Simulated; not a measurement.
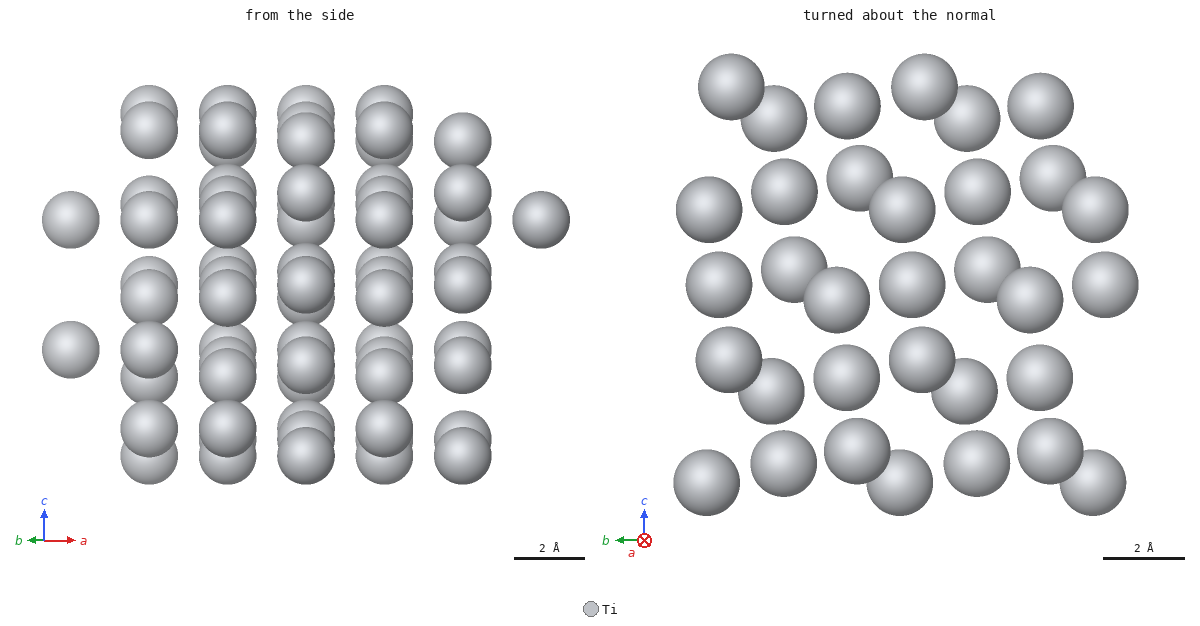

A spheres-only picture of a periodic slab, seen from the side and turned about the normal. The surface normal points up in side views; the vacuum is left out. 2×2 cells are drawn in the plane, with atoms at the edges repeated.

The cell holds 15 Ti. The slab was cut from bulk Ti (P6/mmm).

### Estimate the thickness.

About 10 Å from the lowest to the highest atom.

### On which plane does the slab lie?

(1 0 1).

Electronic-structure method: unnamed code, DFT PBEsol, scalar-relativistic, plane waves, PAW. Parameters: wavefunction cutoff 420 eV, Brillouin-zone sampling on a 9×7×1 mesh, Gaussian smearing of 0.1 eV, no spin polarisation.

### How much energy takes an electron from the Fermi level to the vacuum on each side?

4.05 eV on both faces.

The initial geometry was a structure listed in the Materials Project, from which, or from its relaxed cell, a slab was cut. The atoms were relaxed in a fixed cell with DFT PBEsol, scalar-relativistic, plane waves, PAW.

Timing: the PBEsol relaxation behind this (15 atoms in its input) needed 29 min on 2 threads of Intel Xeon at 2.5 GHz (Skylake/Cascade Lake), with a peak memory of 1.9 GiB. The host was shared, so the time is rough. The program was a development build.
